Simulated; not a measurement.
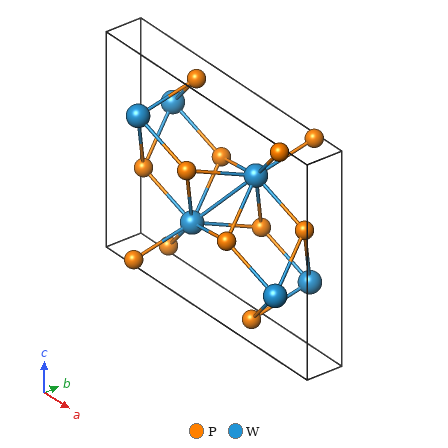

System: P₂W, space group C2/m (No. 12). The picture shows the conventional cell.

Structure:
```yaml
crystal:
  lattice:
    - [4.24004, -1.58997, 0.00189]
    - [4.24004, 1.58997, 0.00189]
    - [-3.64986, 0.00000, 6.48071]
  atoms:
    - { symbol: P, position: [0.13703, 0.13703, 0.02550] }
    - { symbol: P, position: [0.86297, 0.86297, 0.97450] }
    - { symbol: P, position: [0.59943, 0.59943, 0.39754] }
    - { symbol: P, position: [0.40057, 0.40057, 0.60246] }
    - { symbol: W, position: [0.84116, 0.84116, 0.29270] }
    - { symbol: W, position: [0.15884, 0.15884, 0.70730] }
```

One of the inputs:
```
crystal:
  lattice:
    - [4.2400376214, -1.5899693385, 0.0018860732]
    - [4.2400376214, 1.5899693385, 0.0018860732]
    - [-3.6498564353, 0.0, 6.4807097202]
  atoms:
    - { symbol: P, position: [0.1370298382, 0.1370298382, 0.025504201] }
    - { symbol: P, position: [0.8629701618, 0.8629701618, 0.974495799] }
    - { symbol: P, position: [0.5994324909, 0.5994324909, 0.3975382932] }
    - { symbol: P, position: [0.4005675091, 0.4005675091, 0.6024617068] }
    - { symbol: W, position: [0.8411563006, 0.8411563006, 0.2927021321] }
    - { symbol: W, position: [0.1588436994, 0.1588436994, 0.7072978679] }
basis:
  ecutwfc: 420
  ecutrho_ratio: 4
kpoints:
  mp_grid: { grid: [8, 8, 4] }
hamiltonian:
  xc: blyp
  dispersion: d3bj
scf:
  occupations: { method: gaussian, width: 0.05 }
output:
  forces: true
  stress: true
  eigenvalues: true
relax:
  f_tol: 0.01
  max_steps: 40
  cell: { stress_tol: 0.1, fix: [volume] }
```

Launched with:
```bash
dft run input.yaml --threads 4 --pin off --max-ram 8192MiB --backend cpu --events-out ev --progress --plain --runs-dir out
```

Computed with an electronic-structure code: plane-wave density functional theory, PAW datasets, Gaussian smearing 0.05 eV: equation of state, the given zero-pressure cell scaled in volume with shape and atoms relaxed (as far as symmetry leaves them free). Level: BLYP with D3(BJ), no spin polarisation. The state reached is without moments.

exact exchange fraction 0; fraction rule fixed; exchange screening 0 1/Å; wave cutoff 420 eV; k mesh 8×8×4.

V(given) is 14.57 Å³/atom.

Predict the energy above the given cell and pressure against V/V(given). The V/V(given) takes the values 0.96, 0.98, 1.00, 1.02, 1.04.

The energy above the given cell is 14.89 meV/atom at V/V(given) 0.96 and 12.92 meV/atom at 1.04; the lowest computed point is at V/V(given) 1.00 (0.00 meV/atom), and no other minimum shows. The pressure falls from 8.46 GPa at V/V(given) 0.96 to −6.81 GPa at 1.04, and changes sign near 1.00. The bulk modulus is 190 GPa. The bulk modulus pressure slope is 4.27. The gap on the k mesh is 0 eV.

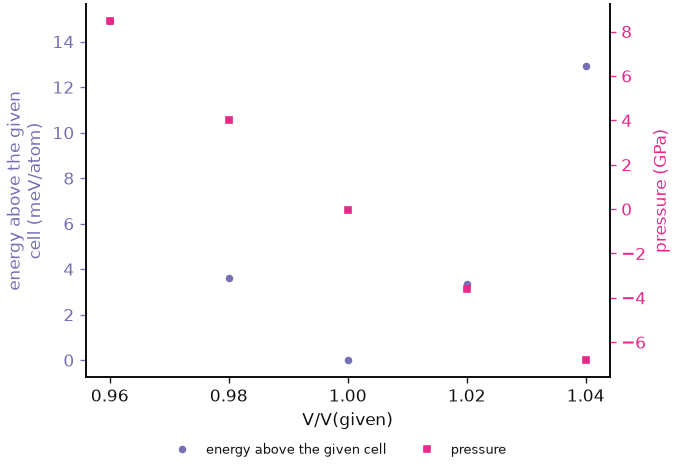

Limits of the calculation: no spin-orbit coupling, which matters for these elements.

Run times: 5 of the runs behind this (inputs of 6 atoms) took 7 to 16 s of wall time each (median 15 s), on 4 threads of Arm Neoverse V1. The hosts were shared with other jobs. The program was a development build.
